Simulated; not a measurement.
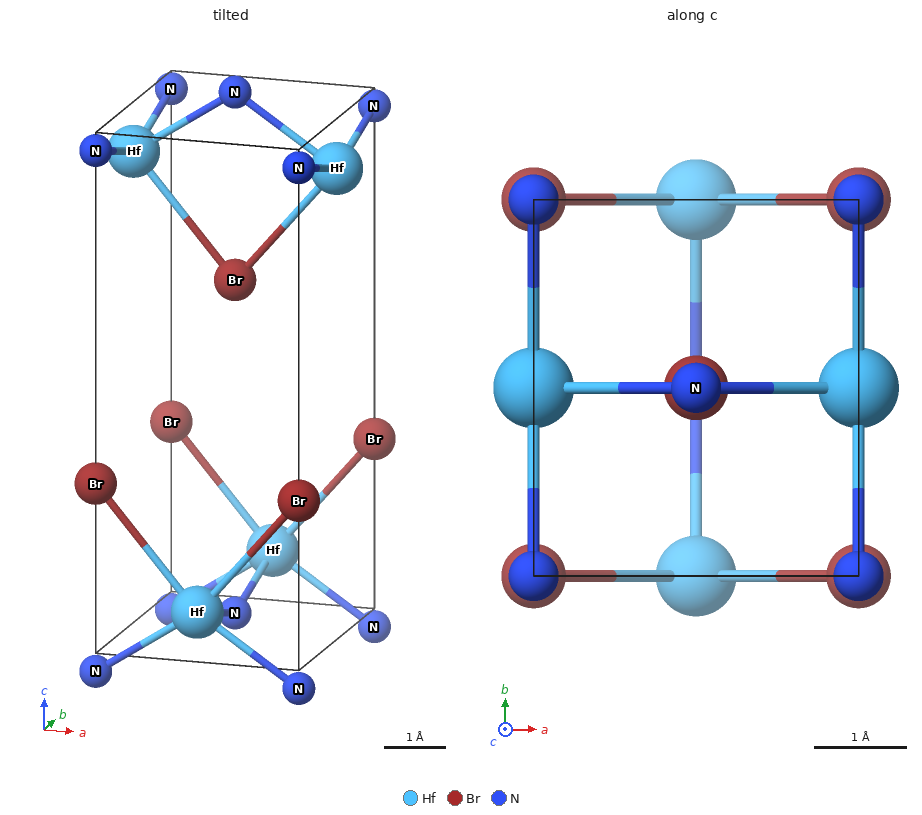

The figure gives a ball-and-stick picture of the atoms, viewed slightly off an axis and along the c axis. The conventional unit cell is outlined; an atom on or near a face, edge or corner is repeated at each equivalent position.

Cell dimensions are a = 3.54 Å, b = 4.10 Å, c = 8.96 Å, α = 90.00°, β = 90.00°, γ = 90.00°.

### Find the formula by counting the atoms in the cell.

HfBrN. The cell holds 2 Hf, 2 Br, 2 N, counting shared atoms by their share.

### Space group?

Pmmn (No. 59), with Hf on 2b, Br on 2a and N on 2a.

Provenance: a structure listed in the Materials Project. What is shown is the relaxed result from DFT, PBEsol, plane waves, PAW.

Run time: the PBEsol relaxation behind this (6 atoms in its input) needed 25 s (wall time) on 2 threads of Arm Neoverse V2, with a peak memory of 0.49 GiB. The host was shared with other jobs. The program was a development build.
